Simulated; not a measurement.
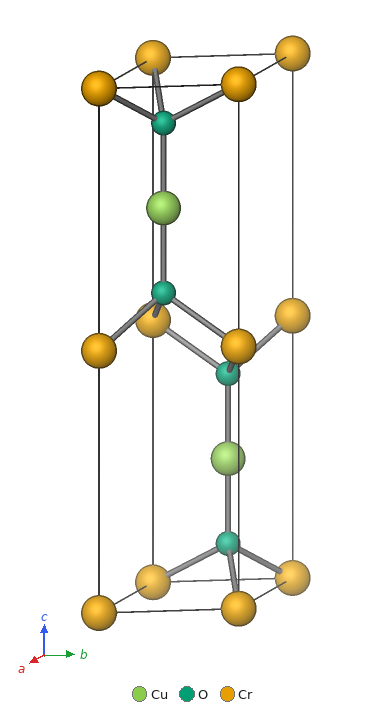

The image is a ball-and-stick drawing of a crystal, viewed slightly off an axis. The simulation cell is drawn as a box.

```xyz
8
Lattice="2.9972 0.0000 0.0000 -1.4986 2.5956 0.0000 0.0000 0.0000 11.4889" Properties=species:S:1:pos:R:3 pbc="T T T"
Cu   -0.0001    1.7305    2.8722
Cu    1.4984    0.8651    8.6166
O    -0.0001    1.7305    1.0122
O     1.4984    0.8651    6.7566
O    -0.0001    1.7305    4.7323
O     1.4986    0.8654   10.4767
Cr    0.0000    0.0000    0.0000
Cr    0.0000    0.0000    5.7444
```

The numbers come from an electronic-structure code, DFT, PAW plane waves, r2SCAN, using cutoff 500 eV, a 9×9×2 mesh of k-points, Fermi-Dirac smearing of 0.1 eV, collinear spins.

How large are the site moments, and how do they order?

In the lowest state found: antiferromagnetic (within this cell). Site moments: 1 Cr +2.5 μB and 1 Cr −2.5 μB. The net spin moment of the whole cell is 0.0 μB.

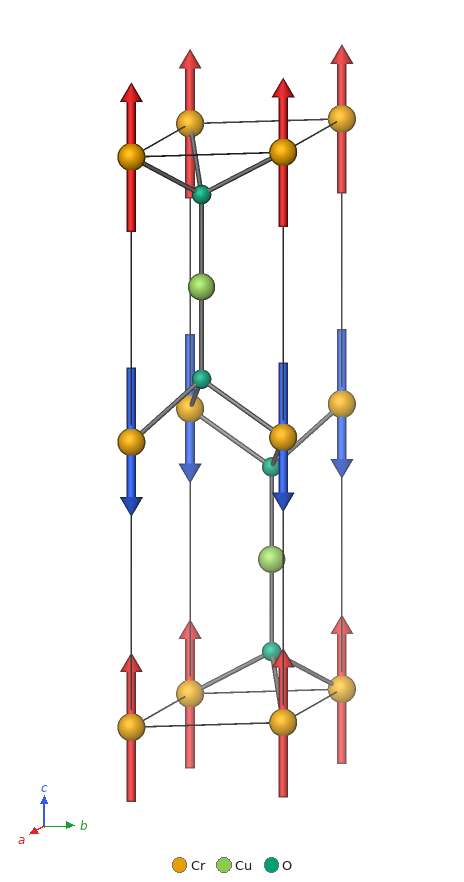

Arrows are the site magnetic moments above 0.25 μB (those induced on non-metal atoms are left out); longer means larger, and red and blue are up and down (without spin-orbit coupling the axis itself is arbitrary).

Where the cell comes from: a structure as deposited in the Crystallography Open Database, scaled to 102.4 % of the listed volume. No relaxation was applied. It went into a calculation with the program.

At this level of theory the cell isn't at rest (stretched, at -5 GPa), so its distances can differ from those at equilibrium, the more so the softer the solid, and its magnetic state may change on relaxation.

Run time: the run behind this (8 atoms in its input) needed 6.7 min (wall time) on one thread (processor not recorded). The program was a development build.
